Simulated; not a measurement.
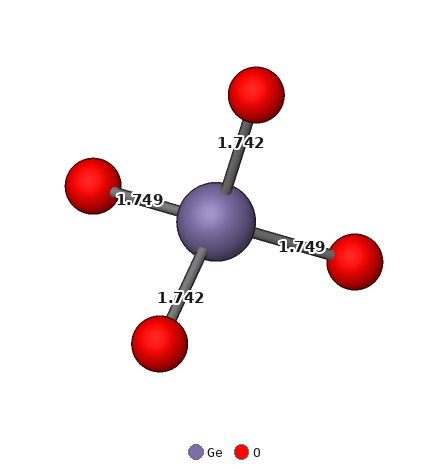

The surroundings of site Ge1 (at 0.451, 0.000, 0.667) in GeO2 (P3_221, No. 154), with bond lengths in Å.

The cell is taken from the end point of a relaxation with DFT r2SCAN, scalar-relativistic, plane waves, PAW.

```
Ge O
1.0
     4.98784    0.00000    0.00000
    -2.49392    4.31960    0.00000
     0.00000    0.00000    5.67611
Ge O
3 6
Direct
  0.45109 0.00000 0.66667
  0.00000 0.45109 0.33333
  0.54891 0.54891 0.00000
  0.39615 0.30314 0.75657
  0.30314 0.39615 0.24343
  0.69686 0.09301 0.42324
  0.60385 0.90699 0.91009
  0.90699 0.60385 0.08991
  0.09301 0.69686 0.57676
```

Bond valence s = exp((R0 − d)/b), R0 fitted to published crystal structures with b = 0.37 Å; R0 in Å: Ge4+–O 1.738.

**Calculate the bond-valence sum of Ge1 from the bonds drawn.**

2 × 0.989 + 2 × 0.971 = 3.92 v.u., against a formal valence of 4: a close match.

**And over the whole structure?**

```csv
site,"x, y, z",formal valence,bond-valence sum,difference
Ge1,"0.451, 0.000, 0.667",+4,3.99,-0.01
O1,"0.396, 0.303, 0.757",−2,2.00,0.00
```

These sums include all anions within 5 Å. The global instability index (root mean square of the differences over all atoms) is 0.01 v.u.: little strain.

Run time: the r2SCAN cell relaxation behind this (9 atoms in its input) took 60 s of wall time on 2 threads of Arm Neoverse V2, with a peak memory of 0.68 GiB. The command was `dft run input.yaml --threads 2 --pin off --max-ram 6144MiB --backend cpu --events-out ev --progress --plain --runs-dir out`. The host was shared, so the time is rough. The program was a development build.
